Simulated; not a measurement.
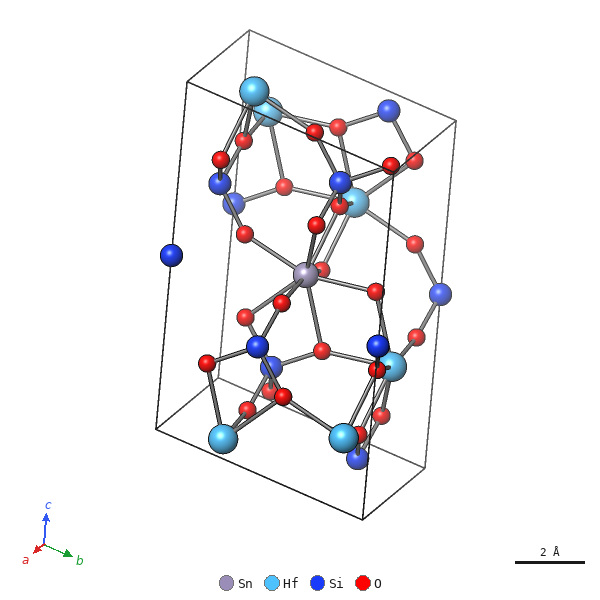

An orthographic ball-and-stick view of the structure, slightly off an axis. The lines enclose the supercell; boundary atoms appear with their images. The host is HfSiO$_{4}$, in a cell of 36 sites, and the cell is neutral.

**Describe the defect.**

Tin on a hafnium site (a substitutional impurity). It is bonded to eight O at about 2.1 to 2.3 Å. Some metal-metal contacts may not be counted.

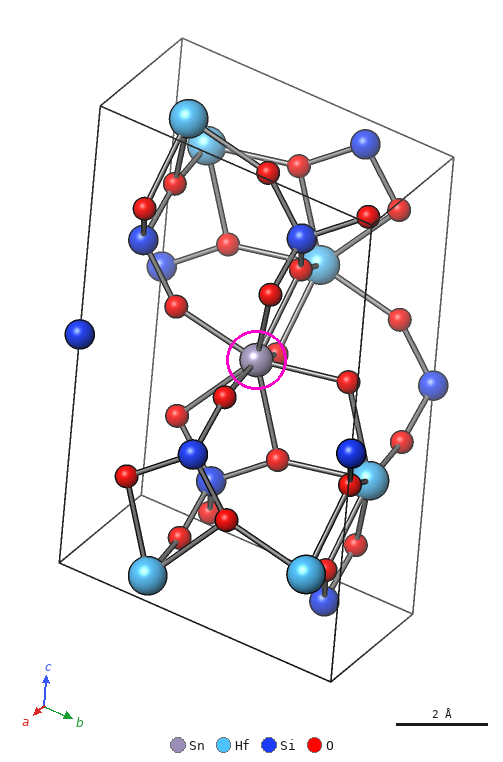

The same cell with a ring at the defect's site.

The atoms were relaxed in the host's cell with DFT PBE, scalar-relativistic, plane waves, PAW.

Time and hardware: the PBE relaxation behind this (36 atoms in its input) needed 15 s of wall time on 8 threads of Arm Neoverse V2, with a peak memory of 1.6 GiB. The machine was shared, so the time is rough. The program was a development build.
